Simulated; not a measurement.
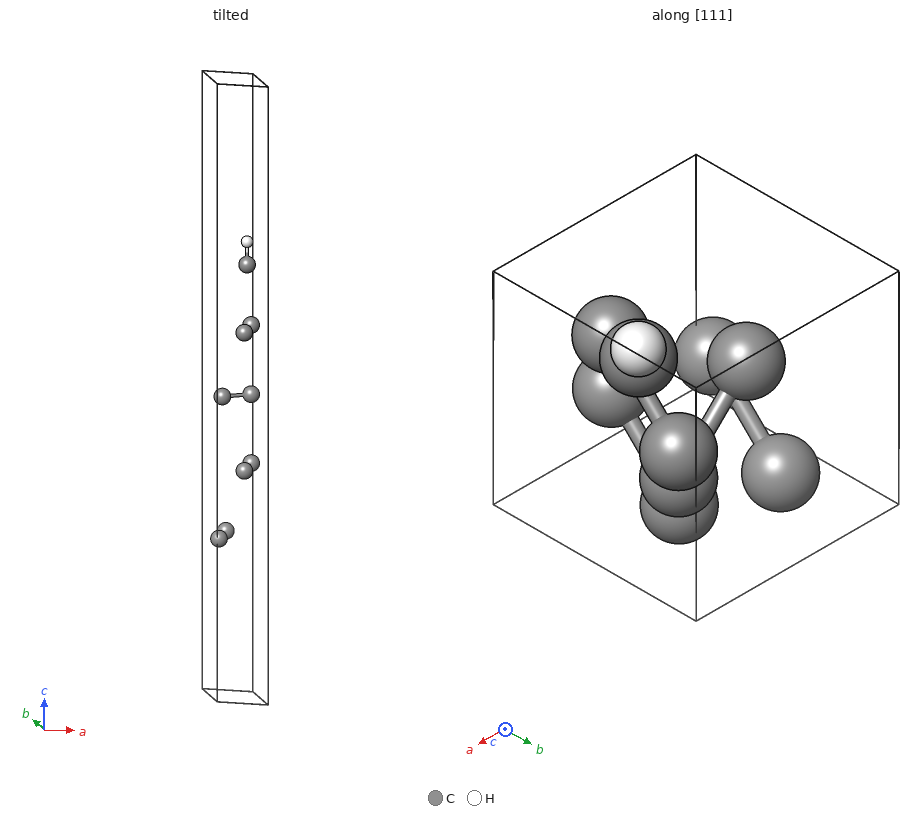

We look at a ball-and-stick model of the crystal slightly off an axis and along [111]. The lines enclose the simulation cell; boundary atoms appear with their images. Cell: a = 2.466 Å, b = 2.465 Å, c = 30.299 Å, α = 90.00°, β = 90.00°, γ = 120.01°.

- Chemical formula HC9.
- The cell comprises 1 formula unit: 1 H, 9 C.
- The H atoms are each bonded to one C at about 1.1 Å.
- Taking every contact within bonding distance, one finds C 1 to 3 (mean 2.8).

Provenance: a structure based on an entry of the Materials Project, from which, or from its relaxed cell, a slab was cut and an adsorbate added. The atoms were relaxed in a fixed cell with DFT PBE+D3(BJ), scalar-relativistic, plane waves, PAW, but for four held in place.

The PBE+D3(BJ) relaxation behind this (10 atoms in its input) needed 4.1 min on 2 threads of Intel Xeon Platinum 8259CL (Skylake/Cascade Lake), with a peak memory of 0.62 GiB. The host was shared with other jobs. The program was a development build.
